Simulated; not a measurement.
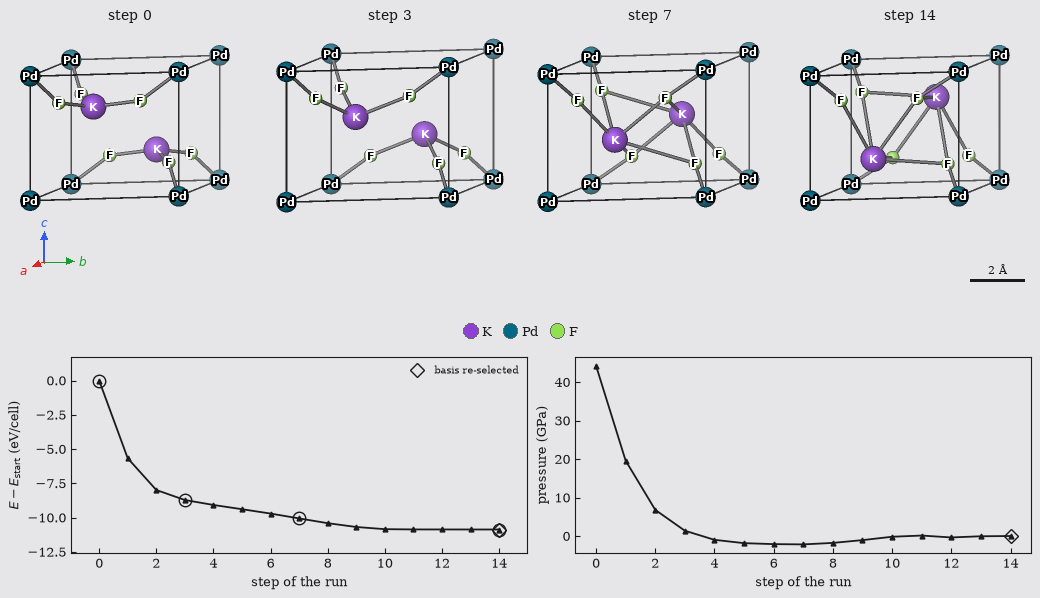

Frames of a relaxation of a crystal of K2PdF6 (built on the database type) (coarse preliminary run), marked on the history of the run. The picture is a ball-and-stick view of the cell of the calculation, seen slightly off an axis.

Case: structure reported for this formula (P-3m1, No. 164).

Level of theory: DFT PBEsol, scalar-relativistic, plane waves, PAW. Settings: plane-wave cutoff 420 eV; k-point mesh 6 × 6 × 4; occupations gaussian; smearing width 0.1 eV; no spin polarisation; cell and atoms relaxed; force threshold 0.04 eV/Å; at most 70 steps.

> Describe the path.

The largest moves relative to the cell, 1.97 Å, are those of K atoms. By element the largest moves are K 1.97 Å, F 0.15 Å. Pd stays in place. The drawn cell changes as follows: a = b 5.717 → 5.715 Å (0.0 %), c 4.667 → 4.677 Å (+0.2 %); the volume changes by +0.1 %. Near-neighbour distances that change, for instance: F–K 4.748 → 2.894 Å, F–K 1.837 → 2.878 Å, F–K 3.579 → 2.870 Å, F–Pd 1.860 → 1.917 Å. New near contacts form, among them: F–K (3.58 → 2.87 Å), F–K (4.75 → 2.89 Å). Among the angles between lasting bonds that change: F–K–F 117.7° → 61.2°, K–F–Pd 151.7° → 159.0°, F–Pd–F 87.5° → 93.1°. The space group stays P-3m1 (No. 164). Over 13 accepted moves (14 points after the start) the energy falls by 10.866 eV per cell of the calculation. Largest force component: 5.9 eV/Å at the start, 0.0083 eV/Å at the end. The pressure goes from 44.28 to 0.02 GPa. At 1 point the geometry stayed and the basis and grid were re-selected for the new cell (energy shift of 0.9 meV per cell of the calculation at most each time). Cost: 2.8 min on 1 thread of Arm Neoverse V1 (shared host), peak memory 0.45 GiB. Energy changes below include the shifts from bases selected anew. From step 0 to 3: K atoms move most (0.51 Å), volume +25.4 %, energy −8.714 eV per cell of the calculation. From step 3 to 7: K atoms move most (0.80 Å), volume −7.6 %, energy −1.343 eV per cell of the calculation. From step 7 to 14: K atoms move most (0.70 Å), volume −13.6 %, energy −0.808 eV per cell of the calculation.
